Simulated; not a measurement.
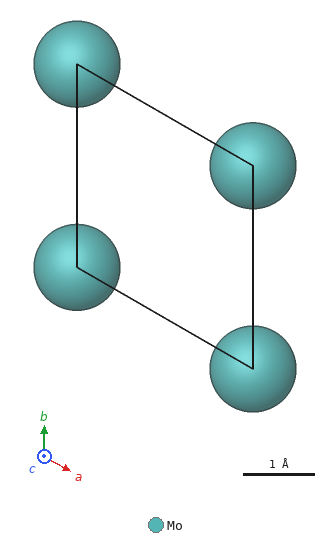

Fig. 1: The structure as given in the input (ball-and-stick view of the cell of the calculation, along the c axis; atoms are numbered from 1 in the order of the input).

## What a change does: single-point calculation on Mo

System: Mo (1 atom in the cell).
Method of run 1: DFT, PBEsol, dispersion d3bj, plane waves, PAW, no spin polarisation.

The structure derives from a Materials Project entry. Text and figures count atoms from 1; the logs count them from 0 in places.

Input file, run 1:
```yaml
crystal:
  lattice:
    - [2.8877885796, 0.0, 0.0]
    - [-1.4438942898, 2.5008982707, 0.0]
    - [0.0, 0.0, 2.2928073694]
  atoms:
    - { symbol: Mo, position: [0.0, 0.0, 0.5] }
basis:
  ecutwfc: 420
kpoints:
  mp_grid: { grid: [36, 36, 30] }
hamiltonian:
  xc: pbesol
  dispersion: d3bj
scf:
  occupations: { method: gaussian, width: 0.15 }
  algorithm: direct_min
output:
  forces: true
  eigenvalues: true
  stress: true
```

Command:
```bash
dft run input.yaml --threads 1 --pin off --max-ram 2560MiB --backend cpu --events-out ev --progress --plain --runs-dir out
```

Hardware: 1 thread of AMD EPYC (Zen 5), 64 GiB of memory available, shared host.

Output, shortened to warnings, some set-up lines, iterations and results (run 1):
```
Basis set: ecut = 420 eV, 307 PW (Γ), exchange–correlation on 40×40×32 points (8 copies of the dense FFT grid, shifted against one another)
Symmetry: 24 space group operations
k-points: 2032 of 38880
Initial density: superposition of atomic densities (neutral atoms: chi_scale 0, normalization atom), corrected by the library's trained network
[...]
SCF iter   1: F=—  HF=-4897.061661 eV  |F-HF|=—  |Δ(HF+E_count)|=         —  Δρ=1.95e-2  dr2=3.89e-2  ethr=1.77e-3  ⟨swp⟩=6.5  Hψ=88673  notcnv=0
SCF iter   2: F=—  HF=-4897.047704 eV  |F-HF|=—  |Δ(HF+E_count)|=   1.40e-2  Δρ=4.34e-3  dr2=2.61e-3  ethr=1.86e-5  ⟨swp⟩=2.0  Hψ=90022  notcnv=0  defer=1
SCF iter   3: F=—  HF=-4897.046553 eV  |F-HF|=—  |Δ(HF+E_count)|=   1.15e-3  Δρ=4.06e-4  dr2=2.26e-5  ethr=1.86e-5  ⟨swp⟩=2.0  Hψ=37052  notcnv=0  defer=1
SCF iter   4: F=-4897.046545 eV  HF=-4897.046545 eV  |F-HF|=8.96e-9  |Δ(HF+E_count)|=   7.87e-6  Δρ=2.19e-5  dr2=3.23e-8  ethr=1.62e-7  ⟨swp⟩=3.0  Hψ=41537  notcnv=0  defer=1
SCF 1 converged in 4 iterations: F = -4897.046545 eV  dr2 = 3.23e-8
  Residual-converged pass: ⟨swp⟩=4.0  Hψ=56533  notcnv=0  max |occ|·‖R‖ = 6.7e-6 eV (tolerance 6.7e-6 eV)  dr2=3.95e-8  dr2_onsite=1.23e-9  max |Δocc| = 5.5e-8
SCF converged after 4 iterations
Stability not checked: this state was not tested for a lower state beside it, because a direct minimisation reached the state, and no test of it is asked (direct_minimisation; see scf.lower_state_search)
Free energy (F): -4897.046545 eV
Harris-Foulkes:  -4897.046545 eV  (|F-HF|=8.96e-9)
Internal energy: -4897.035136 eV  (E = F + TS)
E sigma→0 (E₀):  -4897.040840 eV
Entropy (-TS):   -0.011409 eV (-11.409 meV/atom)
Fermi energy:    19.253998 eV
--- Per-component energies (eV) ---
  E_band       = -75.025856
  E_kinetic    = 443.357700
  E_local      = -887.259598  (includes V_loc(G=0)·N_el)
  E_nonlocal   = 147.255814
  E_hartree    = 298.232208
  E_xc         = -182.214305
  E_vxc        = -228.247243  (∫ρ·V_xc dr)
  E_paw        = -3144.861608  (= ΣΔE_a)
  E_vpaw       = -146.599578  (= ΣTr[D̂ρ^β])
  E_aug_tail   = 0.000038  (compensation charges beyond the density's cutoff)
  E_ewald      = -1571.090231
  E_disp       = -0.664452  (pairwise vdW)
  E_core_change = 0.209299  (= ΣΔE_core)
  E_smearing   = -0.011409  (= −TS)
  E_closure    = -0.000000  (closes the sum)
  Σ components = -4897.046545   (vs F -4897.046545, Δ=0.00e0)
--- Forces (eV/Å), atoms counted from 1 ---
  atom   1  Mo    -0.00000000    -0.00000000     0.00000000
  max |Σ_I F_I| component: 7.89e-31 eV/Å
--- Stress (GPa, compression-positive) ---
      -18.983633      -0.000000      -0.000000
       -0.000000     -18.983633       0.000000
       -0.000000       0.000000      27.616194
  P = ⅓ Tr σ = -3.4504 GPa (-34.504 kbar)
```

The input of run 2 differs as follows (lines with − go, lines with + come):
```diff
-  mp_grid: { grid: [36, 36, 30] }
+  mp_grid: { grid: [24, 24, 20] }
-  dispersion: d3bj
-  algorithm: direct_min
+  write_density: true
+  write_potential: true
+  elf: true
+  volumetric_format: npy
```

What does this change do to the results?

The total energies belong to different models, so their difference says nothing on which is more stable or more accurate. The pressure goes from −3.45 to 3.39 GPa. The irreducible k-points go from 2032 to 671. On the same kind of shared host run 2 took about 0.18 times as long.

Output, shortened to warnings, some set-up lines, iterations and results (run 2):
```
Basis set: ecut = 420 eV, 307 PW (Γ), exchange–correlation on 40×40×32 points (8 copies of the dense FFT grid, shifted against one another)
Symmetry: 24 space group operations
k-points: 671 of 11520
Initial density: superposition of atomic densities (neutral atoms: chi_scale 0, normalization atom), corrected by the library's trained network
[...]
SCF iter   1: F=—  HF=-4896.403326 eV  |F-HF|=—  |Δ(HF+E_count)|=         —  Δρ=1.95e-2  dr2=3.94e-2  ethr=1.77e-3  ⟨swp⟩=5.0  Hψ=42836  notcnv=0
SCF iter   2: F=—  HF=-4896.391618 eV  |F-HF|=—  |Δ(HF+E_count)|=   1.17e-2  Δρ=1.02e-2  dr2=1.23e-2  ethr=2.82e-4  ⟨swp⟩=1.0  Hψ=12749  notcnv=0
SCF iter   3: F=—  HF=-4896.387056 eV  |F-HF|=—  |Δ(HF+E_count)|=   4.56e-3  Δρ=1.23e-3  dr2=1.96e-4  ethr=8.79e-5  ⟨swp⟩=2.5  Hψ=11668  notcnv=0
SCF iter   4: F=—  HF=-4896.386990 eV  |F-HF|=—  |Δ(HF+E_count)|=   6.59e-5  Δρ=3.99e-4  dr2=2.71e-5  ethr=1.40e-6  ⟨swp⟩=2.0  Hψ=11608  notcnv=0
SCF iter   5: F=—  HF=-4896.386987 eV  |F-HF|=—  |Δ(HF+E_count)|=   3.21e-6  Δρ=1.43e-4  dr2=3.69e-6  ethr=1.93e-7  ⟨swp⟩=2.3  Hψ=10373  notcnv=0
SCF iter   6: F=—  HF=-4896.386985 eV  |F-HF|=—  |Δ(HF+E_count)|=   1.19e-6  Δρ=2.62e-5  dr2=1.25e-7  ethr=2.64e-8  ⟨swp⟩=2.6  Hψ=10828  notcnv=0
SCF iter   7: F=-4896.386985 eV  HF=-4896.386985 eV  |F-HF|=6.13e-10  |Δ(HF+E_count)|=   3.91e-8  Δρ=2.20e-6  dr2=8.53e-10  ethr=7.14e-10  ⟨swp⟩=7.7  Hψ=42063  notcnv=0
SCF 1 converged in 7 iterations: F = -4896.386985 eV  dr2 = 8.53e-10
SCF converged after 7 iterations
Free energy (F): -4896.386985 eV
Harris-Foulkes:  -4896.386985 eV  (|F-HF|=6.13e-10)
Internal energy: -4896.376828 eV  (E = F + TS)
E sigma→0 (E₀):  -4896.381907 eV
Entropy (-TS):   -0.010157 eV (-10.157 meV/atom)
Fermi energy:    19.242701 eV
--- Per-component energies (eV) ---
  E_band       = -74.971645
  E_kinetic    = 443.377961
  E_local      = -887.345290  (includes V_loc(G=0)·N_el)
  E_nonlocal   = 147.258968
  E_hartree    = 298.299532
  E_xc         = -182.221729
  E_vxc        = -228.256798  (∫ρ·V_xc dr)
  E_paw        = -3144.865377  (= ΣΔE_a)
  E_vpaw       = -146.604648  (= ΣTr[D̂ρ^β])
  E_aug_tail   = 0.000038  (compensation charges beyond the density's cutoff)
  E_ewald      = -1571.090231
  E_core_change = 0.209299  (= ΣΔE_core)
  E_smearing   = -0.010157  (= −TS)
  E_closure    = -0.000000  (closes the sum)
  Σ components = -4896.386985   (vs F -4896.386985, Δ=0.00e0)
--- Forces (eV/Å), atoms counted from 1 ---
  atom   1  Mo     0.00000000    -0.00000000     0.00000000
  max |Σ_I F_I| component: 8.22e-32 eV/Å
--- Stress (GPa, compression-positive) ---
      -12.022755       0.000000      -0.000000
       -0.000000     -12.022755       0.000000
       -0.000000       0.000000      34.226875
  P = ⅓ Tr σ = 3.3938 GPa (33.938 kbar)
```

The two runs side by side:

| quantity | run 1 | run 2 |
| --- | --- | --- |
| outcome | converged | converged |
| free energy per atom (eV) | −4897.0465 | −4896.3870 |
| energy per atom, smearing taken to zero (eV) | −4897.0408 | −4896.3819 |
| gap on the mesh (eV) | 0.00 | 0.00 |
| pressure (GPa) | −3.45 | 3.39 |
| largest force (eV/Å) | 0.000 | 0.000 |
| irreducible k-points | 2032 | 671 |
| plane waves at Γ | 307 | 307 |
| SCF iterations | – | 7 |
| wall time (shared host) | 17 s | 3.1 s |
